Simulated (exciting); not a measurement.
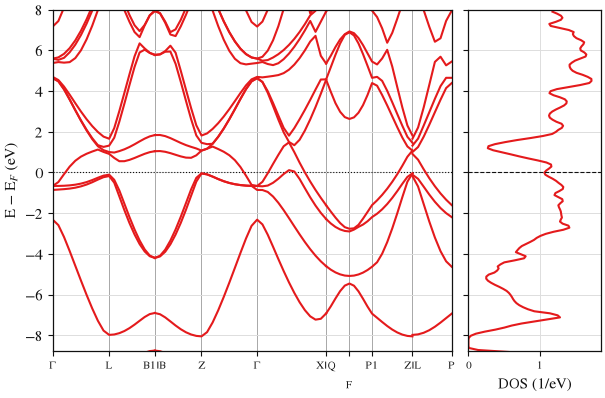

Band structure and density of states. Energies are counted from the Fermi level.

Q: Which Bravais lattice do the labels of the path belong to?

A: A rhombohedral lattice: the path Γ–L–B1|B–Z–Γ–X|Q–F–P1–Z|L–P runs through the special points of its Brillouin zone.

Calculation on SnSb, space group R-3m (No. 166), 2 atoms in the primitive cell; a = 4.307 Å, c = 10.721 Å (hexagonal axes).

Computed with exciting sodium: PBE, all-electron LAPW+lo, shipped species files, valence relativity iora*, no spin polarisation, no spin-orbit coupling, 8×8×8 k mesh, Fermi-Dirac smearing of 0.05 eV.

Q: Does this material conduct, going by its bands?

A: A metal: 2 bands cross the Fermi level along this path.

Q: Which levels at P1 lie nearest to the Fermi level?

A: At P1 the nearest levels lie 1.60 eV below and 4.39 eV above the Fermi level.

Q: What is the density of states at the Fermi level?

A: The density of states at the Fermi level is about 1.1 per eV and cell (mean within 0.25 eV), or 0.55 per atom.

Spin-orbit coupling is left out, which matters for Sb and Sn. Bands are joined in order of energy, so crossings between the computed points show as kinks or gaps. In reduced coordinates of the cell that was run, L is (0.5, 0, 0), B1 is (0.5, 0.247, −0.247), B is (0.753, 0.5, 0.247), Z is (0.5, 0.5, 0.5), X is (0.374, 0, −0.374), Q is (0.626, 0.374, 0), F is (0.5, 0.5, 0), P1 is (0.626, 0.626, 0.247) and P is (0.753, 0.374, 0.374).

The PBE band structure behind this (2 atoms in its input) took 6.8 min (wall time) on one thread of Arm Neoverse V1. Command: `OMP_NUM_THREADS=1 exciting_smp`. The host was shared, so the time is rough.
